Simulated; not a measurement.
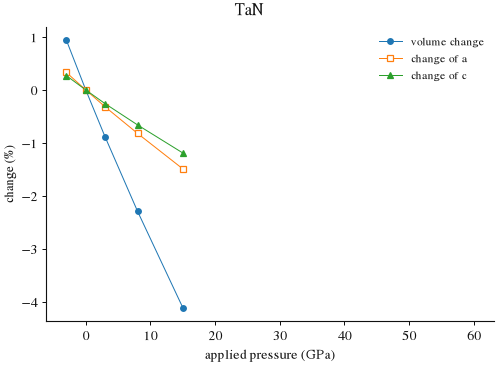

Plotted: volume change, change of a and change of c against applied pressure for TaN, space group P-62m (No. 189).

Cell as given: a = 5.179 Å, b = 5.179 Å, c = 2.896 Å, α = 90.00°, β = 90.00°, γ = 120.00°; 6 atoms.

Method: volume, enthalpy and cell of a crystal along a series of hydrostatic pressures at zero temperature, keeping its symmetry; changes are against the given cell; the k mesh follows the cell and the gap; plane waves with PAW datasets, Γ-centred k mesh. Level: PBEsol, no spin polarisation.

- wave cutoff: 420 eV
- occupations: Gaussian
- k mesh at zero pressure: 12×12×12
- smearing width at zero pressure: 0.1 eV

The change of b equals the change of a.

The points at applied pressure 30 GPa and 60 GPa are left out of the plot. What values does the calculation give there?

```json
{"applied pressure (GPa)": "30", "volume change (%)": "-7.47", "change of a (%)": "-2.74", "change of c (%)": "-2.18"}
{"applied pressure (GPa)": "60", "volume change (%)": "-12.79", "change of a (%)": "-4.81", "change of c (%)": "-3.75"}
```

Timing: 7 timed runs behind this (inputs of 6 atoms) needed 4.1 to 8.4 min of wall time each (median 5.8 min), on one thread of AMD EPYC (Zen 3) or Arm Neoverse N1. Among them: PBEsol cell relaxation, 6.9 min. The hosts were shared, so the times are rough. The program was a development build.
